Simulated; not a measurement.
## Ir: a failed or faulty run and its cure

System: Ir (6 atoms in the cell).
Method of run 1: DFT, PBEsol, plane waves, PAW.

The structure derives from an entry of the Crystallography Open Database. Text and figures count atoms from 1; the logs count them from 0 in places.

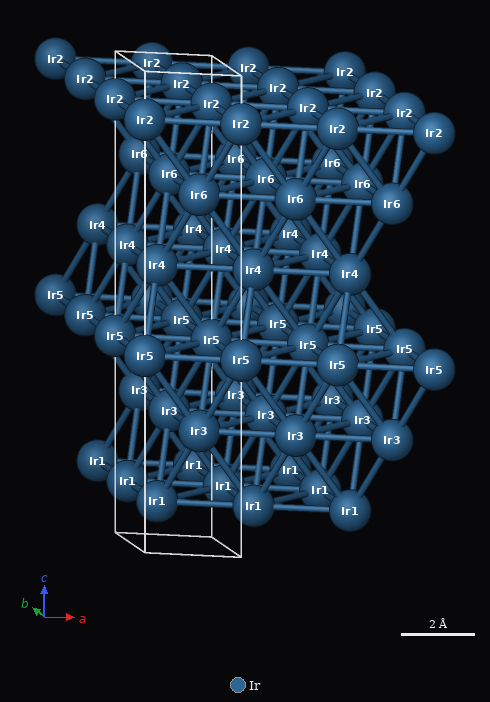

**Figure 1.** The input geometry (ball-and-stick view of the cell of the calculation, set on other vectors, repeated 3 × 3 × 1, seen slightly off an axis; atoms are numbered from 1 in the order of the input). Near neighbours in the crystal (not all of them lie inside the picture): Ir has 12 Ir at 2.71 to 2.92 Å.

### The input, run 1
```yaml
crystal:
  lattice:
    - [1.9197, -1.9197, 0.0]
    - [1.9197, 0.0, -1.9197]
    - [7.8231375673, 7.8231375673, 7.8231375673]
  atoms:
    - { symbol: IRx, position: [0.6666666667, 0.6666666667, 0.0817794669] }
    - { symbol: Ir, position: [0.0, 0.0, 0.8997377279] }
    - { symbol: Ir, position: [0.3333333333, 0.3333333333, 0.2453711191] }
    - { symbol: Ir, position: [0.6666666667, 0.6666666667, 0.5725544235] }
    - { symbol: Ir, position: [0.0, 0.0, 0.4089627713] }
    - { symbol: Ir, position: [0.3333333333, 0.3333333333, 0.7361460757] }
basis:
  ecutwfc: 420
kpoints:
  mp_grid: { grid: [20, 20, 4] }
hamiltonian:
  xc: pbesol
scf:
  occupations: { method: gaussian, width: 0.15 }
  max_iter: 75
output:
  forces: true
  eigenvalues: true
  stress: true
```

Launched with:
```bash
dft run input.yaml --threads 2 --pin off --max-ram 5120MiB --backend cpu --events-out ev --progress --plain --runs-dir out
```

Hardware: 2 threads of AMD EPYC (Zen 3), 32 GiB of memory available, shared host.

### Output (run 1)
```
Error: YAML parse error: error: line 7 column 17: `IRx` is not an element symbol (H … Og, case-exact)
 --> <input>:7:17
  |
5 |     - [7.8231375673, 7.8231375673, 7.8231375673]
6 |   atoms:
7 |     - { symbol: IRx, position: [0.6666666667, 0.6666666667, 0.0817794669] }
  |                 ^ `IRx` is not an element symbol (H … Og, case-exact)
8 |     - { symbol: Ir, position: [0.0, 0.0, 0.8997377279] }
9 |     - { symbol: Ir, position: [0.3333333333, 0.3333333333, 0.2453711191] }
  |
```

What should be changed in this input?

Answer. A setting was made wrong on purpose: an unknown element (`crystal.atoms[0].symbol`). The program refused the input: “YAML parse error: error: line 7 column 17: `IRx` is not an element symbol (H … Og, case-exact) --> <input>:7:17 | 5 | - [7.8231375673, 7.8231375673, 7.8231375673] 6 | atoms: 7 | - { symbol: IRx, position: [0.6666666667, 0.6666666667, 0.0817794669] } | ^ `IRx` is not an element symbol (H … Og, case-exact) 8 | - { …”

A run of the same system that converges differs from this input as follows (lines with − go, lines with + come):
```diff
-    - { symbol: IRx, position: [0.6666666667, 0.6666666667, 0.0817794669] }
+    - { symbol: Ir, position: [0.6666666667, 0.6666666667, 0.0817794669] }
-  max_iter: 75
```

### Output, shortened to warnings, some set-up lines, iterations and results (run 2)
```
Basis set: ecut = 420 eV, 1683 PW (Γ), exchange–correlation on 40×40×192 points (8 copies of the dense FFT grid, shifted against one another)
Symmetry: 12 space group operations
k-points: 165 of 1600
Initial density: superposition of atomic densities (neutral atoms: chi_scale 0, normalization atom), corrected by the library's trained network
[...]
SCF iter   1: F=—  HF=-70794.017306 eV  |F-HF|=—  |Δ(HF+E_count)|=         —  Δρ=1.20e-2  dr2=1.47e0  ethr=1.77e-3  ⟨swp⟩=5.7  Hψ=33477  notcnv=0  defer=10
SCF iter   2: F=—  HF=-70794.003036 eV  |F-HF|=—  |Δ(HF+E_count)|=   1.43e-2  Δρ=6.50e-3  dr2=5.85e-1  ethr=1.44e-3  ⟨swp⟩=1.0  Hψ=11880  notcnv=0  defer=11
SCF iter   3: F=—  HF=-70793.992534 eV  |F-HF|=—  |Δ(HF+E_count)|=   1.05e-2  Δρ=1.06e-3  dr2=2.66e-2  ethr=5.74e-4  ⟨swp⟩=1.0  Hψ=9807  notcnv=0  defer=11
SCF iter   4: F=—  HF=-70793.991478 eV  |F-HF|=—  |Δ(HF+E_count)|=   1.06e-3  Δρ=2.70e-4  dr2=6.00e-4  ethr=2.61e-5  ⟨swp⟩=1.1  Hψ=9819  notcnv=0  defer=11
SCF iter   5: F=—  HF=-70793.991459 eV  |F-HF|=—  |Δ(HF+E_count)|=   1.84e-5  Δρ=7.65e-5  dr2=1.07e-5  ethr=5.88e-7  ⟨swp⟩=1.4  Hψ=9919  notcnv=0  defer=11
SCF iter   6: F=—  HF=-70793.991466 eV  |F-HF|=—  |Δ(HF+E_count)|=   6.82e-6  Δρ=1.80e-5  dr2=8.76e-7  ethr=1.05e-8  ⟨swp⟩=2.1  Hψ=13122  notcnv=0  defer=13
SCF iter   7: F=-70793.991466 eV  HF=-70793.991466 eV  |F-HF|=2.75e-8  |Δ(HF+E_count)|=   5.68e-8  Δρ=3.27e-6  dr2=3.30e-8  ethr=9.80e-11  ⟨swp⟩=8.0  Hψ=36050  notcnv=0
SCF 1 converged in 7 iterations: F = -70793.991466 eV  dr2 = 3.30e-8
SCF converged after 7 iterations
Free energy (F): -70793.991466 eV
Harris-Foulkes:  -70793.991466 eV  (|F-HF|=2.75e-8)
Internal energy: -70793.932928 eV  (E = F + TS)
E sigma→0 (E₀):  -70793.962197 eV
Entropy (-TS):   -0.058539 eV (-9.756 meV/atom)
Fermi energy:    25.021687 eV
--- Per-component energies (eV) ---
  E_band       = -566.761357
  E_kinetic    = 3734.813586
  E_local      = -6633.306579  (includes V_loc(G=0)·N_el)
  E_nonlocal   = 454.565545
  E_hartree    = 2539.872206
  E_xc         = -1597.529825
  E_vxc        = -1796.233465  (∫ρ·V_xc dr)
  E_paw        = -54531.807127  (= ΣΔE_a)
  E_vpaw       = -1406.346784  (= ΣTr[D̂ρ^β])
  E_aug_tail   = 0.000312  (compensation charges beyond the density's cutoff)
  E_ewald      = -14762.132753
  E_core_change = 1.591709  (= ΣΔE_core)
  E_smearing   = -0.058539  (= −TS)
  E_closure    = -0.000000  (closes the sum)
  Σ components = -70793.991466   (vs F -70793.991466, Δ=0.00e0)
--- Forces (eV/Å), atoms counted from 1 ---
  atom   1  Ir    -0.65589390    -0.65589390    -0.65589390
  atom   2  Ir     0.65589390     0.65589390     0.65589390
  atom   3  Ir    -0.19112121    -0.19112121    -0.19112121
  atom   4  Ir     0.02777175     0.02777175     0.02777175
  atom   5  Ir    -0.02777175    -0.02777175    -0.02777175
  atom   6  Ir     0.19112121     0.19112121     0.19112121
  max |Σ_I F_I| component: 2.50e-16 eV/Å
--- Stress (GPa, compression-positive) ---
       -7.561801      -2.442185      -2.442185
       -2.442185      -7.561801      -2.442185
       -2.442185      -2.442185      -7.561801
  P = ⅓ Tr σ = -7.5618 GPa (-75.618 kbar)
```

### The two runs side by side

```tsv
quantity	run 1	run 2
outcome	refused	converged
free energy per atom (eV)	–	−11798.9986
gap on the mesh (eV)	–	0.00
pressure (GPa)	–	−7.56
volume per atom (Å³)	–	14.42
largest force (eV/Å)	–	1.136
SCF iterations	–	7
irreducible k-points	–	165
plane waves at Γ	–	1683
```

Notes on run 2: Spin–orbit coupling is left out, which matters for Ir. The cell is under a tension of 7.6 GPa at this level, so it is not at its equilibrium volume.
